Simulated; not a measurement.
System: KI, space group Pm-3m (No. 221).

Starting cell:
```yaml
crystal:
  lattice:
    - [4.29120, 0.00000, 0.00000]
    - [0.00000, 4.29120, 0.00000]
    - [0.00000, 0.00000, 4.29120]
  atoms:
    - { symbol: K, position: [0.00000, 0.00000, 0.00000] }
    - { symbol: I, position: [0.50000, 0.50000, 0.50000] }
```

Calculation: all atoms of one element of a crystal moved along a line, all else fixed, by plane-wave density functional theory with PAW datasets, free energies less that of the undisturbed cell; scalar-relativistic. Level: PBEsol, no spin polarisation.

wave cutoff 420 eV; k mesh 6×6×6; occupations Gaussian; smearing width 0.05 eV; k shift (0, 0, 0) (mesh steps); start as given; moved element K; direction (0.7071, 0.7071, 0) (Cartesian unit vector).

The points at displacement −0.225, −0.075, 0.15 and 0.3 follow from computed ones by symmetry.

Predict the energy change and force along the direction (sum over moved atoms) against displacement. The displacement takes the values −0.3000, −0.2250, −0.1500, −0.0750, 0.0000, 0.0375, 0.0750, 0.1125, 0.1500, 0.1875, 0.2250, 0.2625, 0.3000 Å.

The energy change is 0.0227 eV/cell at displacement −0.3000 Å and 0.0227 eV/cell at 0.3000 Å; the lowest computed point is at displacement 0.0000 Å (0.0000 eV/cell), and no other minimum shows. The force along the direction (sum over moved atoms) falls from 0.1666 eV/Å at displacement −0.3000 Å to −0.1666 eV/Å at 0.3000 Å, and changes sign near 0.000 Å. The harmonic force constant k (E = k x²/2 near the start) is 0.454 eV/Å².

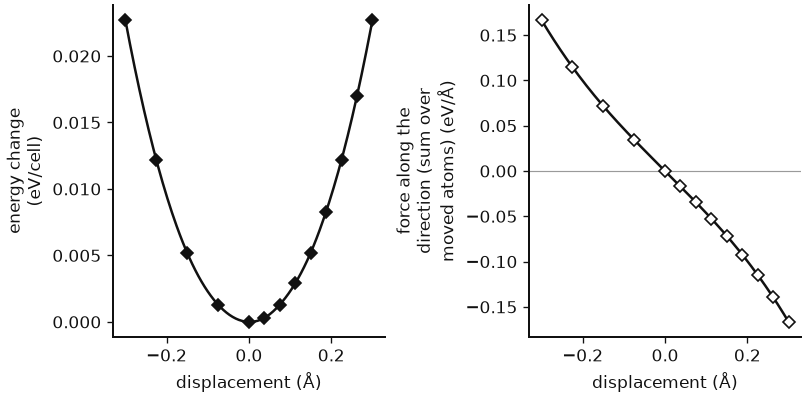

Limits of the calculation: reference crystal is not relaxed.

Cost: 9 of the runs behind this (PBEsol single point; inputs of 2 atoms) needed 1.4 to 4.9 s of wall time each (median 4.9 s), on one thread (processor not recorded). The program was a development build.
